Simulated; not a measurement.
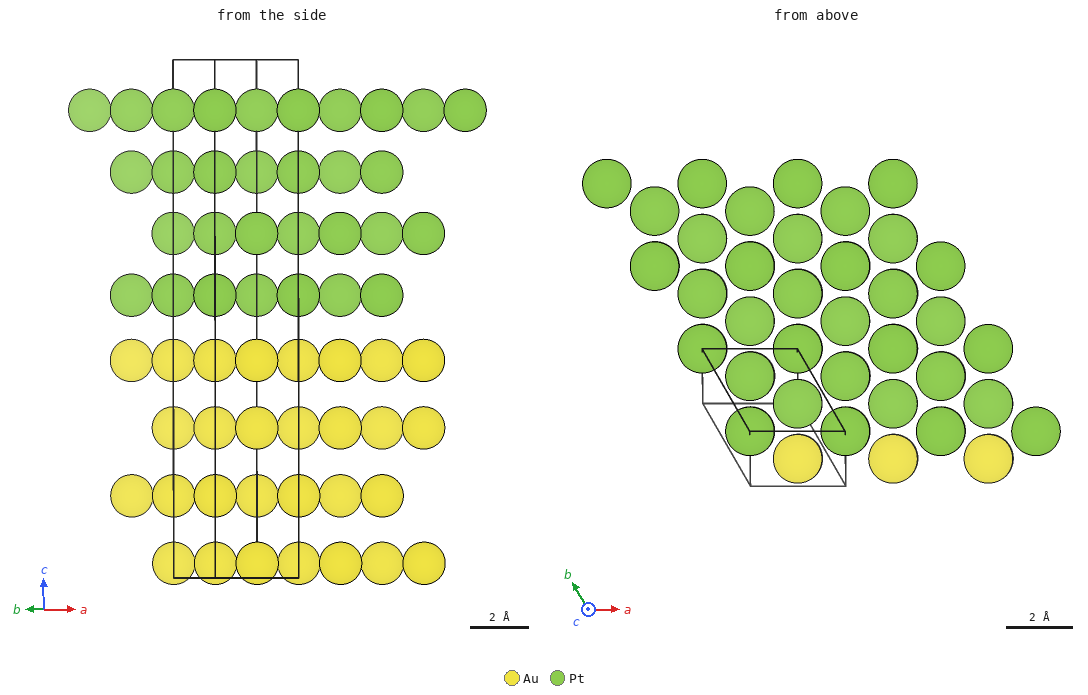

A spheres-only picture of a periodic stack of two materials, seen from the side and from above; the box is the simulation cell in a reduced setting, and 3×3 cells are drawn in the plane (a layer on the cell's face shows at both ends).

**What are the two materials, and along which planes are they stacked?**

Au (1 1 1) (Fm-3m, 4 atoms) and Pt (1 1 1) (Fm-3m, 4 atoms).

**Give the in-plane cell and the period of the stack.**

The in-plane vectors are 2.92 and 2.92 Å long, those of Au, to which Pt is strained; the stack repeats after 18.1 Å.

The atoms and the stacking vector were relaxed with DFT r2SCAN, scalar-relativistic, plane waves, PAW, the in-plane cell held. The two parents, named as they started, are listed structures, not always the stable forms, and thin layers can change their stacking on relaxation.

Time and hardware: the r2SCAN cell relaxation behind this (8 atoms in its input) took 4.1 min of wall time on 2 threads of Arm Neoverse V1, with a peak memory of 1.4 GiB. The host was shared, so the time is rough. The program was a development build.
